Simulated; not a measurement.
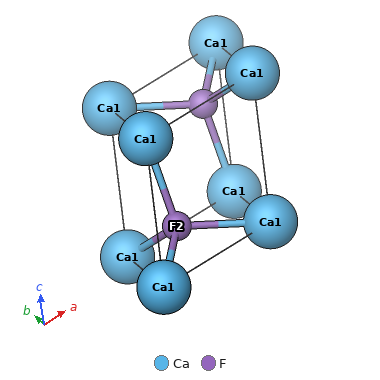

The system is CaF₂ (Fm-3m, No. 225; 3 atoms in the cell); the picture shows the reference structure. The cell is strained homogeneously, by one strain along x and y and another along z, with fractional coordinates fixed (x, y and z along the cube axes). Coordinates scanned: (1) strain along x and y; (2) strain along z. Grid: 5 × 5 points. Points are written as (first, second). Energies: meV/atom, counted from the lowest grid point. The reference cell is the one listed in the database, not relaxed at this level. All numbers below come from DFT r2SCAN, scalar-relativistic, plane waves, PAW. Settings: cutoff 500 eV, k-mesh 8×8×8, gaussian smearing 0.05 eV, no spin polarisation.

Its coordinates:

```xyz
3
Lattice="0.0000 2.7313 2.7313 2.7313 0.0000 2.7313 2.7313 2.7313 0.0000" Properties=species:S:1:pos:R:3 pbc="T T T"
Ca    0.0000    0.0000    0.0000
F     1.3656    1.3656    1.3656
F     4.0969    4.0969    4.0969
```

Range: strain along x and y from −8 to 8 %; strain along z from −8 to 8 %.

> What landscape does the calculation give?

The lowest grid point is at (0 %, 0 %). No other kind of well shows on this grid. The highest grid point, (−8 %, −8 %), lies 257 meV/atom above the lowest. Round the minimum the valley is somewhat tilted: raising strain along x and y shifts the best value of strain along z downwards (coupling k₁₂/√(k₁₁k₂₂) about 0.4). The gap on the k-mesh is 8.0 eV at the lowest point and runs from 6.5 to 9.4 eV over the map.

```csv
"strain along z ↓, strain along x and y →",−8,−4,0,4,8
8,115,48,48,97,181
4,106,25,14,57,138
0,125,24,0,34,110
−4,173,49,8,30,100
−8,257,104,43,52,112
```

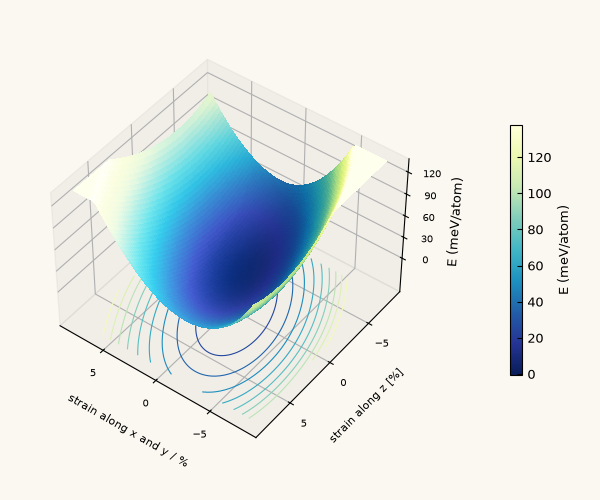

The picture shows a relief with its contours projected below, the highest walls cut off. Between grid points the surface is interpolated.
